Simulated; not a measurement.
System: AlCo.

```
Al Co
1.0
     2.59385    0.00000    0.00000
     0.00000    2.59385    0.00000
     0.00000    0.00000    2.81940
Al Co
1 1
Cartesian
  0.0000 0.0000 0.0000
  1.2969 1.2969 1.4097
```

Space group P4/mmm; a structure from a database of computed crystals, not necessarily the ambient phase; changed on purpose from its base cell (strain -0.080 along x and y, +0.000 along z, atoms carried along); computed pressure about 49 GPa in this cell; computed without spin polarisation.

These are results of DFT PBEsol, scalar-relativistic, plane waves, PAW, not measurements.

**What will maps of the valence pseudo-density and electron localisation function show?**

Al–Co (2.31 Å): ρ is about 0.41 e/Å³ halfway; the ELF is about 0.35 at the midpoint.
Al–Al (2.59 Å): ρ is about 0.3 e/Å³ halfway; the ELF reaches about 0.55 near the midpoint.
Co–Co (2.59 Å): the density is about 0.42 e/Å³ at the midpoint; the ELF is about 0.45 at the midpoint.

**Does the calculation give a band gap?**

It has no gap at the Fermi level at this level of theory.

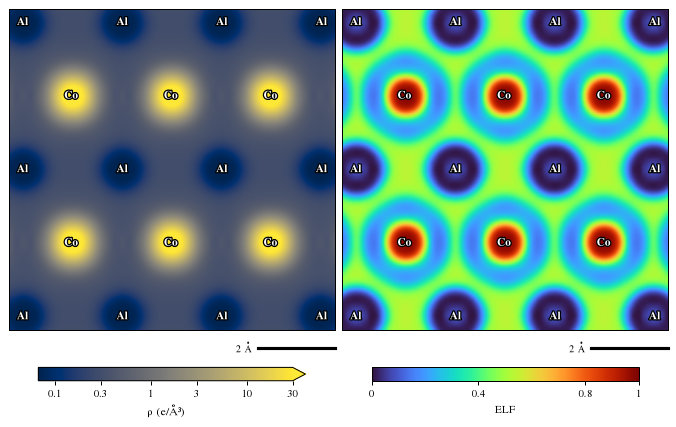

Computed valence pseudo-density and electron localisation function on the (101) plane of the conventional cell, in this order. 

The density is the valence pseudo-density of a PAW calculation; it isn't the true density close to the nuclei.

Timing: the PBEsol single point behind this (2 atoms in its input) needed 7.1 s on one thread of Intel Xeon Platinum 8375C (Ice Lake), with a peak memory of 0.44 GiB. Command: `dft run input.yaml --threads 1 --pin off --max-ram 2560MiB --backend cpu --events-out ev --progress --plain --runs-dir out`. The host was shared, so the time is rough. The program was a development build.
